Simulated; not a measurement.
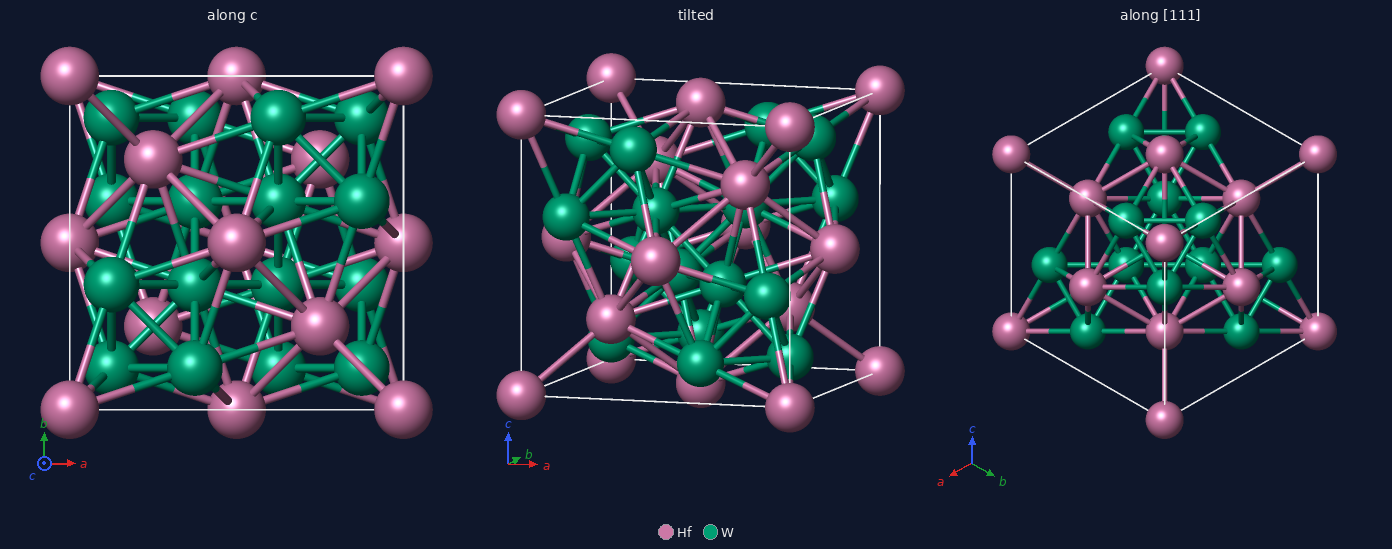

An orthographic ball-and-stick view of the structure, along the c axis, slightly off an axis and along [111]. One conventional unit cell is framed, with atoms on its boundary repeated.

Edges and angles: a = 7.694 Å, b = 7.694 Å, c = 7.694 Å, α = 90.00°, β = 90.00°, γ = 90.00°.

> What composition does the cell have?

HfW2. The cell holds 8 Hf, 16 W, counting shared atoms by their share.

> What lattice type does the structure have?

Face-centred cubic.

> How many neighbours does W have, and of what kind?

Each W has six Hf and six W (about 3.2 Å to Hf, 2.7 Å to W).

> In how many dimensions do the bonds extend?

The bonds build a three-dimensional framework.

The structure was taken from a structure based on an entry of the Crystallography Open Database. The cell was then strained or its atoms displaced on purpose. It went into a calculation with the program.

At this level of theory the cell isn't at rest (stretched, at -6 GPa), so its distances can differ from those at equilibrium, the more so the softer the solid.

The PBE single point behind this (6 atoms in its input) took 29 s of wall time on one thread of Arm Neoverse N1. Launch command: `dft run input.yaml --threads 1 --pin off --max-ram 2560MiB --backend cpu --events-out ev --progress --plain --runs-dir out`. The host was shared with other jobs. The program was a development build.
